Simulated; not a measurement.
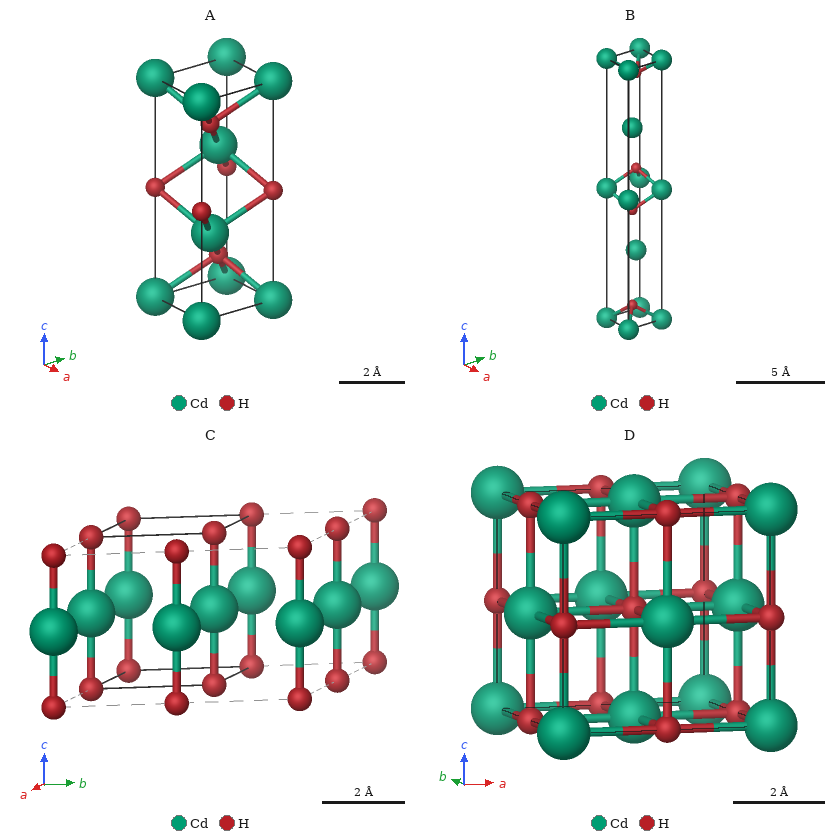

Four structures of CdH, each relaxed to rest (conventional cells in solid outline, small ones repeated, each panel with its own scale). Method: DFT PBE, scalar-relativistic, plane waves, PAW, without spin polarisation.

> What are the structures shown?

A: 6 atoms a cell on a rhombohedral (trigonal R) lattice, R-3m; B: 8 atoms a cell on a primitive hexagonal lattice, P6_3/mmc; C: 2 atoms a cell on a primitive hexagonal lattice, P6/mmm; D: rock salt (NaCl type), Fm-3m.

> Rank them by energy, lowest first.

C, then B (+33 meV/atom), A (+225 meV/atom) and D (+255 meV/atom), energies at zero smearing.

> Collect the results in a table.

| panel | structure | E − E(lowest) (meV/atom) | volume (Å³/atom) | gap (eV) |
| --- | --- | --- | --- | --- |
| C | P6/mmm | 0 | 15.6 | metal |
| B | P6_3/mmc | 33 | 16.6 | metal |
| A | R-3m | 225 | 13.8 | metal |
| D | Fm-3m | 255 | 14.1 | metal |

Some of these may be structure types tried for this composition rather than known phases, and the most stable form need not be among them. Gaps are taken on the k-mesh, the band path or extra points of each run.

Cost: 4 timed runs behind this (PBE cell relaxation; inputs of 2 to 8 atoms) took 2.9 s to 4.1 min of wall time each, on 1 to 2 threads of various Arm Neoverse and Intel Xeon processors. The hosts were shared with other jobs. The program was a development build.
